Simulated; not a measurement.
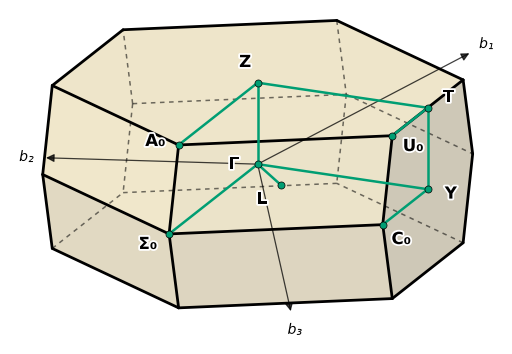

Crystal: Ag, the end point of a relaxation with the program, DFT r2SCAN, scalar-relativistic, plane waves, PAW; the starting structure was generated, so it need not be a known form of this composition. The figure shows the first Brillouin zone with its special points and a band path. The drawing is computed from the coordinates (standard cell, symmetry found to 0.002 Å).

Labels and path follow the convention of Hinuma et al. (2017), as computed by seekpath; the arrows show the directions of the reciprocal primitive vectors b₁, b₂, b₃.

What lattice type do the shape and the labels point to?

Answer. A face-centred orthorhombic lattice (oF; extended symbol oF1). The zone is an elongated dodecahedron in its combinatorial type: 12 faces (8 with 4 edges, 4 with 6 edges), 28 edges, 18 vertices.

In which order does the conventional band path visit the special points?

Answer. Γ–Y–T–Z–Γ–Σ₀ | U₀–T | Y–C₀ | A₀–Z | Γ–L

Cost: the r2SCAN cell relaxation behind this (2 atoms in its input) took 2.8 min of wall time on 4 threads (processor not recorded). The program was a development build.
